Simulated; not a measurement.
# Geometry relaxation, with input and output: HfO$_{2}$ (part 3 of 3)

HfO$_{2}$ (24 atoms in the cell); DFT, PBE, plane-wave PAW, default files, scalar-relativistic, no spin polarisation; cutoff 420 eV, 5×3×5 k-mesh, Fermi–Dirac smearing of 0.02 eV. The structure derives from an entry of the Crystallography Open Database. It belongs to a series of runs on one base structure; here: ions relaxed at fixed cell.

Geometry of the input (Å; fractional positions):
```
5.0598  0.0000  0.0000
0.0000  10.0172  0.0000
0.0000  0.0000  5.2276
Hf 0.7466  0.8841  0.9656
Hf 0.2466  0.6159  0.0344
Hf 0.2534  0.3841  0.5344
Hf 0.7534  0.1159  0.4656
Hf 0.2534  0.1159  0.0344
Hf 0.7534  0.3841  0.9656
Hf 0.7466  0.6159  0.4656
Hf 0.2466  0.8841  0.5344
O  0.8620  0.7960  0.6200
O  0.3620  0.7040  0.3800
O  0.1380  0.2960  0.8800
O  0.6380  0.2040  0.1200
O  0.1380  0.2040  0.3800
O  0.6380  0.2960  0.6200
O  0.8620  0.7040  0.1200
O  0.3620  0.7960  0.8800
O  0.5100  0.9770  0.2500
O  0.0100  0.5230  0.7500
O  0.4900  0.4770  0.2500
O  0.9900  0.0230  0.7500
O  0.4900  0.0230  0.7500
O  0.9900  0.4770  0.2500
O  0.5100  0.5230  0.7500
O  0.0100  0.9770  0.2500
```

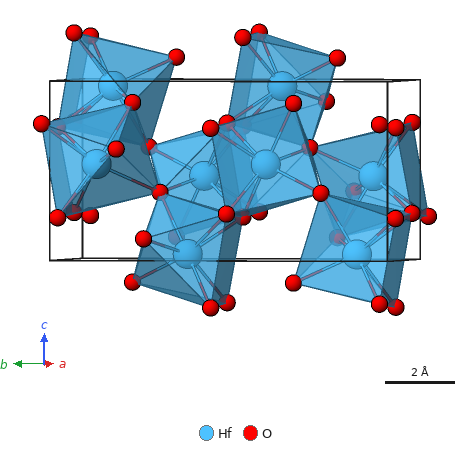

Fig. 1: The geometry at step 4 of the log (polyhedral view of the cell of the calculation, seen at an oblique angle; polyhedra are completed across the faces of the cell).

The program's output, continued
```
  k-point 17: bands = ["-45.2949", "-45.2942", "-45.2917", "-45.2915", "-45.2899", "-45.2899", "-45.2888", "-45.2882", "-14.3503", "-14.3379", "-14.3275", "-14.3053", "-14.2981", "-14.2851", "-14.2821", "-14.2400", "-14.0872", "-14.0445", "-14.0430", "-14.0232", "-13.9993", "-13.9966", "-13.9885", "-13.9725", "-13.9515", "-13.9497", "-13.9469", "-13.9436", "-13.9303", "-13.9255", "-13.9245", "-13.9168", "-2.1510", "-2.1490", "-1.9745", "-1.9567", "-1.8073", "-1.7917", "-1.7811", "-1.6853",
      "-1.0773", "-1.0506", "-1.0333", "-1.0151", "-0.9641", "-0.9601", "-0.9433", "-0.8786", "4.8135", "4.8140", "4.8155", "4.8162", "4.8182", "4.8185", "4.8195", "4.8216", "4.8264", "4.8277", "4.8287", "4.8296", "4.8318", "4.8334", "4.8341", "4.8357", "4.8373", "4.8379", "4.8397", "4.8408", "4.8410", "4.8439", "4.8448", "4.8460", "4.8475", "4.8487", "4.8499", "4.8508", "4.8511", "4.8520", "4.8529", "4.8555",
      "4.8592", "4.8601", "4.8609", "4.8612", "4.8621", "4.8625", "4.8643", "4.8647", "4.8677", "4.8683", "4.8689", "4.8705", "4.8709", "4.8728", "4.8759", "4.8775", "4.8927", "4.8943", "4.8959", "4.8993", "4.9102", "4.9117", "4.9149", "4.9182", "10.4125", "10.5296", "10.6047", "10.6367", "10.6816", "10.7657", "10.8106", "10.8447", "10.8890", "10.9024", "11.0107", "11.0662", "11.3043", "11.3572", "11.6160", "11.7287",
      "11.7693", "11.8703", "12.0288", "12.1040", "12.2225", "12.2655", "12.3939", "12.4812", "12.5111", "12.7048", "12.8533", "12.9318", "13.1020", "13.1170", "13.1471", "13.2591", "13.4543", "13.4877", "13.5521", "13.5949", "13.6827", "13.7320", "13.8375", "13.8892", "14.1400", "14.1728", "14.2814", "14.3657", "14.3872", "14.4241", "14.5264", "14.5559", "19.5988", "19.8396", "19.8745", "19.9726", "20.2202", "20.3237", "20.3445", "20.4518",
      "20.8800", "20.9274", "20.9497", "21.0181", "21.1717", "21.1953", "21.3617", "21.3985", "21.9110", "22.0049", "22.1223", "22.1626", "22.3014", "22.4162", "22.5437", "22.6160", "23.3571", "23.4134", "23.4539", "23.5560", "23.6473", "23.7432", "23.7903"]
--- Relaxed structure (6 steps of the walk, 6 accepted, 0 SCFs on fresh bases) ---
  F+E_penalty+E_count = -134892.76943033 eV   max|allowed force component| = 7.490e-3 eV/Å
  atoms:
    - { symbol: Hf, position: [0.7451451983417998, 0.8845375015678812, 0.9648639151587479] }
    - { symbol: Hf, position: [0.24514519834179985, 0.6154624984321185, 0.03513608484125226] }
    - { symbol: Hf, position: [0.2548548016582002, 0.3845375015678814, 0.5351360848412522] }
    - { symbol: Hf, position: [0.7548548016582002, 0.11546249843211856, 0.4648639151587478] }
    - { symbol: Hf, position: [0.2548548016582002, 0.11546249843211856, 0.03513608484125226] }
    - { symbol: Hf, position: [0.7548548016582002, 0.3845375015678814, 0.9648639151587479] }
    - { symbol: Hf, position: [0.7451451983417998, 0.6154624984321185, 0.4648639151587478] }
    - { symbol: Hf, position: [0.24514519834179985, 0.8845375015678812, 0.5351360848412522] }
    - { symbol: O, position: [0.8705067731430817, 0.7907435841443168, 0.6240161032970777] }
    - { symbol: O, position: [0.3705067731430816, 0.7092564158556832, 0.3759838967029223] }
    - { symbol: O, position: [0.1294932268569183, 0.29074358414431684, 0.8759838967029223] }
    - { symbol: O, position: [0.6294932268569182, 0.2092564158556832, 0.12401610329707773] }
    - { symbol: O, position: [0.1294932268569183, 0.2092564158556832, 0.3759838967029223] }
    - { symbol: O, position: [0.6294932268569182, 0.29074358414431684, 0.6240161032970777] }
    - { symbol: O, position: [0.8705067731430817, 0.7092564158556832, 0.12401610329707773] }
    - { symbol: O, position: [0.3705067731430816, 0.7907435841443168, 0.8759838967029223] }
    - { symbol: O, position: [0.5028771792323975, 0.9764425487377765, 0.2617207593891658] }
    - { symbol: O, position: [0.002877179232397407, 0.5235574512622235, 0.7382792406108344] }
    - { symbol: O, position: [0.4971228207676025, 0.4764425487377764, 0.23827924061083425] }
    - { symbol: O, position: [0.9971228207676025, 0.02355745126222342, 0.7617207593891658] }
    - { symbol: O, position: [0.4971228207676025, 0.02355745126222342, 0.7382792406108344] }
    - { symbol: O, position: [0.9971228207676025, 0.4764425487377764, 0.2617207593891658] }
    - { symbol: O, position: [0.5028771792323975, 0.5235574512622235, 0.7617207593891658] }
    - { symbol: O, position: [0.0028771792323974083, 0.9764425487377765, 0.23827924061083425] }
--- Löwdin populations: 24 sites ---
  site symbol       q [e]
     0     Hf     24.5729
     1     Hf     24.5729
     2     Hf     24.5729
     3     Hf     24.5729
     4     Hf     24.5729
     5     Hf     24.5729
     6     Hf     24.5729
     7     Hf     24.5729
     8      O      6.6699
     9      O      6.6699
    10      O      6.6699
    11      O      6.6699
    12      O      6.6699
    13      O      6.6699
    14      O      6.6699
    15      O      6.6699
    16      O      6.6635
    17      O      6.6635
    18      O      6.6635
    19      O      6.6635
    20      O      6.6635
    21      O      6.6635
    22      O      6.6635
    23      O      6.6635
  spilling = 0.002466 (of n_electrons = 304.000000)
```

File rho_z.tsv
```
# z_ang	rho[e/angstrom^3]
# format = dft-planar-average/11
# lattice	5.059800000	0.000000000	0.000000000
# lattice	0.000000000	10.017200000	0.000000000
# lattice	0.000000000	0.000000000	5.227600000
# sites	24
# site	72	3.770285675	8.860589061	5.043922603
# site	72	1.240385675	6.165210939	0.183677397
# site	72	1.289514325	3.851989061	2.797477397
# site	72	3.819414325	1.156610939	2.430122603
# site	72	1.289514325	1.156610939	0.183677397
# site	72	3.819414325	3.851989061	5.043922603
# site	72	3.770285675	6.165210939	2.430122603
# site	72	1.240385675	8.860589061	2.797477397
# site	8	4.404590171	7.921036631	3.262106582
# site	8	1.874690171	7.104763369	1.965493418
# site	8	0.655209829	2.912436631	4.579293418
# site	8	3.185109829	2.096163369	0.648306582
# site	8	0.655209829	2.096163369	1.965493418
# site	8	3.185109829	2.912436631	3.262106582
# site	8	4.404590171	7.104763369	0.648306582
# site	8	1.874690171	7.921036631	4.579293418
# site	8	2.544457951	9.781220299	1.368171442
# site	8	0.014557951	5.244579701	3.859428558
# site	8	2.515342049	4.772620299	1.245628558
# site	8	5.045242049	0.235979701	3.981971442
# site	8	2.515342049	0.235979701	3.859428558
# site	8	5.045242049	4.772620299	1.368171442
# site	8	2.544457951	5.244579701	3.981971442
# site	8	0.014557951	9.781220299	1.245628558
0.000000	1.977830e0
0.145211	1.889580e0
0.290422	1.655479e0
0.435633	1.348468e0
0.580844	1.053047e0
0.726056	8.386340e-1
0.871267	7.335063e-1
1.016478	7.145961e-1
1.161689	7.320756e-1
1.306900	7.434893e-1
1.452111	7.320756e-1
1.597322	7.145961e-1
1.742533	7.335063e-1
1.887744	8.386340e-1
2.032956	1.053047e0
2.178167	1.348468e0
2.323378	1.655479e0
2.468589	1.889580e0
2.613800	1.977830e0
2.759011	1.889580e0
2.904222	1.655479e0
3.049433	1.348468e0
3.194644	1.053047e0
3.339856	8.386340e-1
3.485067	7.335063e-1
3.630278	7.145961e-1
3.775489	7.320756e-1
3.920700	7.434893e-1
4.065911	7.320756e-1
4.211122	7.145961e-1
4.356333	7.335063e-1
4.501544	8.386340e-1
4.646756	1.053047e0
4.791967	1.348468e0
4.937178	1.655479e0
5.082389	1.889580e0
```

File v_z.tsv
```
# z_ang	v_es[eV]	v_tot[eV]
# format = dft-planar-average/11
# xc	pbe
# density_cutoff_ev	1680
# datasets	Hf=:simpson_from_first_knot:soft	O=:simpson_from_first_knot:soft
# lattice	5.059800000	0.000000000	0.000000000
# lattice	0.000000000	10.017200000	0.000000000
# lattice	0.000000000	0.000000000	5.227600000
# sites	24
# site	72	3.770285675	8.860589061	5.043922603
# site	72	1.240385675	6.165210939	0.183677397
# site	72	1.289514325	3.851989061	2.797477397
# site	72	3.819414325	1.156610939	2.430122603
# site	72	1.289514325	1.156610939	0.183677397
# site	72	3.819414325	3.851989061	5.043922603
# site	72	3.770285675	6.165210939	2.430122603
# site	72	1.240385675	8.860589061	2.797477397
# site	8	4.404590171	7.921036631	3.262106582
# site	8	1.874690171	7.104763369	1.965493418
# site	8	0.655209829	2.912436631	4.579293418
# site	8	3.185109829	2.096163369	0.648306582
# site	8	0.655209829	2.096163369	1.965493418
# site	8	3.185109829	2.912436631	3.262106582
# site	8	4.404590171	7.104763369	0.648306582
# site	8	1.874690171	7.921036631	4.579293418
# site	8	2.544457951	9.781220299	1.368171442
# site	8	0.014557951	5.244579701	3.859428558
# site	8	2.515342049	4.772620299	1.245628558
# site	8	5.045242049	0.235979701	3.981971442
# site	8	2.515342049	0.235979701	3.859428558
# site	8	5.045242049	4.772620299	1.368171442
# site	8	2.544457951	5.244579701	3.981971442
# site	8	0.014557951	9.781220299	1.245628558
0.000000	7.845299e0	-4.615494e0
0.145211	7.737015e0	-4.638140e0
0.290422	7.848163e0	-4.355798e0
0.435633	8.444787e0	-3.544781e0
0.580844	9.362252e0	-2.409924e0
0.726056	1.014121e1	-1.528398e0
0.871267	1.074094e1	-8.982213e-1
1.016478	1.132520e1	-2.909127e-1
1.161689	1.184486e1	2.465347e-1
1.306900	1.213793e1	5.508060e-1
1.452111	1.184486e1	2.465347e-1
1.597322	1.132520e1	-2.909127e-1
1.742533	1.074094e1	-8.982213e-1
1.887744	1.014121e1	-1.528398e0
2.032956	9.362252e0	-2.409924e0
2.178167	8.444787e0	-3.544781e0
2.323378	7.848163e0	-4.355798e0
2.468589	7.737015e0	-4.638140e0
2.613800	7.845299e0	-4.615494e0
2.759011	7.737015e0	-4.638140e0
2.904222	7.848163e0	-4.355798e0
3.049433	8.444787e0	-3.544781e0
3.194644	9.362252e0	-2.409924e0
3.339856	1.014121e1	-1.528398e0
3.485067	1.074094e1	-8.982213e-1
3.630278	1.132520e1	-2.909127e-1
3.775489	1.184486e1	2.465347e-1
3.920700	1.213793e1	5.508060e-1
4.065911	1.184486e1	2.465347e-1
4.211122	1.132520e1	-2.909127e-1
4.356333	1.074094e1	-8.982213e-1
4.501544	1.014121e1	-1.528398e0
4.646756	9.362252e0	-2.409924e0
4.791967	8.444787e0	-3.544781e0
4.937178	7.848163e0	-4.355798e0
5.082389	7.737015e0	-4.638140e0
```

Trajectory as extended XYZ (Å, eV, eV/Å), 4 of the 6 frames kept, from step=1 to step=6
```
24
Lattice="5.0598 0.0000 0.0000 0.0000 10.0172 0.0000 0.0000 0.0000 5.2276" Properties=species:S:1:pos:R:3:forces:R:3 step=1 energy=-134892.26816
Hf    3.7776    8.8562    5.0478    0.1224   0.1663   0.1288
Hf    1.2477    6.1696    0.1798    0.1224  -0.1663  -0.1288
Hf    1.2822    3.8476    2.7936   -0.1224   0.1663  -0.1288
Hf    3.8121    1.1610    2.4340   -0.1224  -0.1663   0.1288
Hf    1.2822    1.1610    0.1798   -0.1224  -0.1663  -0.1288
Hf    3.8121    3.8476    5.0478   -0.1224   0.1663   0.1288
Hf    3.7776    6.1696    2.4340    0.1224  -0.1663   0.1288
Hf    1.2477    8.8562    2.7936    0.1224   0.1663  -0.1288
O     4.3615    7.9737    3.2411    0.0036  -0.7019  -0.1980
O     1.8316    7.0521    1.9865    0.0036   0.7019   0.1980
O     0.6983    2.9651    4.6003   -0.0036  -0.7019   0.1980
O     3.2282    2.0435    0.6273   -0.0036   0.7019  -0.1980
O     0.6983    2.0435    1.9865   -0.0036   0.7019   0.1980
O     3.2282    2.9651    3.2411   -0.0036  -0.7019  -0.1980
O     4.3615    7.0521    0.6273    0.0036   0.7019  -0.1980
O     1.8316    7.9737    4.6003    0.0036  -0.7019   0.1980
O     2.5805    9.7868    1.3069   -0.4254  -0.2514   1.2295
O     0.0506    5.2390    3.9207   -0.4254   0.2514  -1.2295
O     2.4793    4.7782    1.3069    0.4254  -0.2514  -1.2295
O     5.0092    0.2304    3.9207    0.4254   0.2514   1.2295
O     2.4793    0.2304    3.9207    0.4254   0.2514  -1.2295
O     5.0092    4.7782    1.3069    0.4254  -0.2514   1.2295
O     2.5805    5.2390    3.9207   -0.4254   0.2514   1.2295
O     0.0506    9.7868    1.3069   -0.4254  -0.2514  -1.2295
24
Lattice="5.0598 0.0000 0.0000 0.0000 10.0172 0.0000 0.0000 0.0000 5.2276" Properties=species:S:1:pos:R:3:forces:R:3 step=3 energy=-134892.73387
Hf    3.7770    8.8504    5.0453   -0.0291   0.3861   0.0140
Hf    1.2471    6.1754    0.1823   -0.0291  -0.3861  -0.0140
Hf    1.2828    3.8418    2.7961    0.0291   0.3861  -0.0140
Hf    3.8127    1.1668    2.4315    0.0291  -0.3861   0.0140
Hf    1.2828    1.1668    0.1823    0.0291  -0.3861  -0.0140
Hf    3.8127    3.8418    5.0453    0.0291   0.3861   0.0140
Hf    3.7770    6.1754    2.4315   -0.0291  -0.3861   0.0140
Hf    1.2471    8.8504    2.7961   -0.0291   0.3861  -0.0140
O     4.4339    7.8959    3.2881    0.0191   0.1472  -0.0486
O     1.9040    7.1299    1.9395    0.0191  -0.1472   0.0486
O     0.6259    2.8873    4.5533   -0.0191   0.1472   0.0486
O     3.1558    2.1213    0.6743   -0.0191  -0.1472  -0.0486
O     0.6259    2.1213    1.9395   -0.0191  -0.1472   0.0486
O     3.1558    2.8873    3.2881   -0.0191   0.1472  -0.0486
O     4.4339    7.1299    0.6743    0.0191  -0.1472  -0.0486
O     1.9040    7.8959    4.5533    0.0191   0.1472   0.0486
O     2.5393    9.7872    1.3632    0.0390   0.0185   0.0381
O     0.0094    5.2386    3.8644    0.0390  -0.0185  -0.0381
O     2.5205    4.7786    1.2506   -0.0390   0.0185  -0.0381
O     5.0504    0.2300    3.9770   -0.0390  -0.0185   0.0381
O     2.5205    0.2300    3.8644   -0.0390  -0.0185  -0.0381
O     5.0504    4.7786    1.3632   -0.0390   0.0185   0.0381
O     2.5393    5.2386    3.9770    0.0390  -0.0185   0.0381
O     0.0094    9.7872    1.2506    0.0390   0.0185  -0.0381
24
Lattice="5.0598 0.0000 0.0000 0.0000 10.0172 0.0000 0.0000 0.0000 5.2276" Properties=species:S:1:pos:R:3:forces:R:3 step=4 energy=-134892.76678
Hf    3.7720    8.8641    5.0435    0.0043  -0.1387  -0.0192
Hf    1.2421    6.1617    0.1841    0.0043   0.1387   0.0192
Hf    1.2878    3.8555    2.7979   -0.0043  -0.1387   0.0192
Hf    3.8177    1.1531    2.4297   -0.0043   0.1387  -0.0192
Hf    1.2878    1.1531    0.1841   -0.0043   0.1387   0.0192
Hf    3.8177    3.8555    5.0435   -0.0043  -0.1387  -0.0192
Hf    3.7720    6.1617    2.4297    0.0043   0.1387  -0.0192
Hf    1.2421    8.8641    2.7979    0.0043  -0.1387   0.0192
O     4.4102    7.9196    3.2600   -0.0249   0.0069   0.0274
O     1.8803    7.1062    1.9676   -0.0249  -0.0069  -0.0274
O     0.6496    2.9110    4.5814    0.0249   0.0069  -0.0274
O     3.1795    2.0976    0.6462    0.0249  -0.0069   0.0274
O     0.6496    2.0976    1.9676    0.0249  -0.0069  -0.0274
O     3.1795    2.9110    3.2600    0.0249   0.0069   0.0274
O     4.4102    7.1062    0.6462   -0.0249  -0.0069   0.0274
O     1.8803    7.9196    4.5814   -0.0249   0.0069  -0.0274
O     2.5441    9.7813    1.3671    0.0028   0.0043   0.0060
O     0.0142    5.2445    3.8605    0.0028  -0.0043  -0.0060
O     2.5157    4.7727    1.2467   -0.0028   0.0043  -0.0060
O     5.0456    0.2359    3.9809   -0.0028  -0.0043   0.0060
O     2.5157    0.2359    3.8605   -0.0028  -0.0043  -0.0060
O     5.0456    4.7727    1.3671   -0.0028   0.0043   0.0060
O     2.5441    5.2445    3.9809    0.0028  -0.0043   0.0060
O     0.0142    9.7813    1.2467    0.0028   0.0043  -0.0060
24
Lattice="5.0598 0.0000 0.0000 0.0000 10.0172 0.0000 0.0000 0.0000 5.2276" Properties=species:S:1:pos:R:3:forces:R:3 step=6 energy=-134892.76943
Hf    3.7703    8.8606    5.0439    0.0041   0.0075  -0.0004
Hf    1.2404    6.1652    0.1837    0.0041  -0.0075   0.0004
Hf    1.2895    3.8520    2.7975   -0.0041   0.0075   0.0004
Hf    3.8194    1.1566    2.4301   -0.0041  -0.0075  -0.0004
Hf    1.2895    1.1566    0.1837   -0.0041  -0.0075   0.0004
Hf    3.8194    3.8520    5.0439   -0.0041   0.0075  -0.0004
Hf    3.7703    6.1652    2.4301    0.0041  -0.0075  -0.0004
Hf    1.2404    8.8606    2.7975    0.0041   0.0075   0.0004
O     4.4046    7.9210    3.2621   -0.0033  -0.0057  -0.0003
O     1.8747    7.1048    1.9655   -0.0033   0.0057   0.0003
O     0.6552    2.9124    4.5793    0.0033  -0.0057   0.0003
O     3.1851    2.0962    0.6483    0.0033   0.0057  -0.0003
O     0.6552    2.0962    1.9655    0.0033   0.0057   0.0003
O     3.1851    2.9124    3.2621    0.0033  -0.0057  -0.0003
O     4.4046    7.1048    0.6483   -0.0033   0.0057  -0.0003
O     1.8747    7.9210    4.5793   -0.0033  -0.0057   0.0003
O     2.5445    9.7812    1.3682   -0.0012   0.0009  -0.0020
O     0.0146    5.2446    3.8594   -0.0012  -0.0009   0.0020
O     2.5153    4.7726    1.2456    0.0012   0.0009   0.0020
O     5.0452    0.2360    3.9820    0.0012  -0.0009  -0.0020
O     2.5153    0.2360    3.8594    0.0012  -0.0009   0.0020
O     5.0452    4.7726    1.3682    0.0012   0.0009  -0.0020
O     2.5445    5.2446    3.9820   -0.0012  -0.0009  -0.0020
O     0.0146    9.7812    1.2456   -0.0012   0.0009   0.0020
```

Key numbers

| quantity | value |
| --- | --- |
| outcome | converged |
| space group (tolerance 0.01 Å) | Pbca (61) |
| electrons treated | 304 |
| free energy | −134892.7694 eV |
| Fermi energy | 17.126 eV |
| gap on the k-point mesh | 4.33 eV |
| pressure | 5.65 GPa |
| final volume | 264.96 Å³ |
| field gradient V_zz (10²¹ V/m²) | Hf 11.47, Hf 11.47, Hf 11.47, Hf 11.47, Hf 11.47, Hf 11.47, Hf 11.47, Hf 11.47 (the first 8 of 24 sites) |
| largest force (length of the vector) at the end | 0.009 eV/Å |
| final cell | a = 5.060 Å, b = 10.017 Å, c = 5.228 Å, α = 90.00°, β = 90.00°, γ = 90.00° |
| hardware | 4 threads of AMD EPYC (Zen 5), 64 GiB of memory available, shared host |
| wall time | 38 s (CPU time 2.4 min) |
| peak memory | 1.7 GiB |

Remarks

The program warns: the field gradients leave out spin–orbit coupling; the SCF threshold is looser than advised for the printed stress. Spin–orbit coupling is left out, which matters for Hf. The cell is under a pressure of 5.6 GPa at this level, so it is not at its volume of zero pressure.
